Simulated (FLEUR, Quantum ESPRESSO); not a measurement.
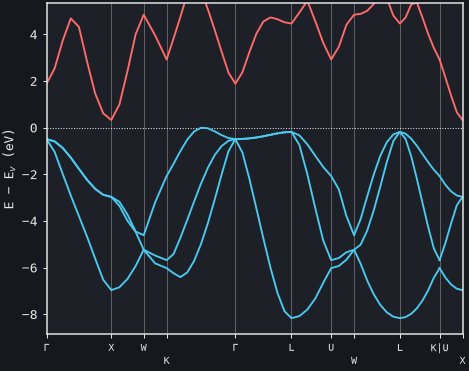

Band structure. Energies are counted from the top of the valence band. The path has few k points, so lines between them are rough.

> Which of these calculations gave it?
A. CdI2-type TiTe₂, space group P-3m1 (No. 164), 3 atoms in the cell (a = 3.777 Å, c = 6.498 Å (hexagonal axes)); PBEsol+SOC
B. fluorite-type NiSi₂, space group Fm-3m (No. 225), 3 atoms in the primitive cell (cubic a = 5.406 Å); r2SCAN
C. rocksalt GaN, space group Fm-3m, 2 atoms in the primitive cell (cubic a = 4.270 Å); PBEsol

C. A semiconductor. The gap along this path is 0.33 eV and indirect, from the valence-band top between K and Γ to the conduction-band bottom at X; the smallest direct gap is 2.37 eV, at Γ. The direct gaps are 9.46 eV at W, 3.30 eV at X and 5.00 eV at U. A face-centred cubic lattice: the path Γ–X–W–K–Γ–L–U–W–L–K|U–X runs through the special points of its Brillouin zone.

Computed with FLEUR MaX-R8.1 (later development tree): PBEsol, all-electron, no spin polarisation, no spin-orbit coupling, 11×11×11 k mesh, Fermi-Dirac smearing of 0.05 eV.

LDA, GGA and most meta-GGA functionals understate gaps. The usual form of GaN is wurtzite.
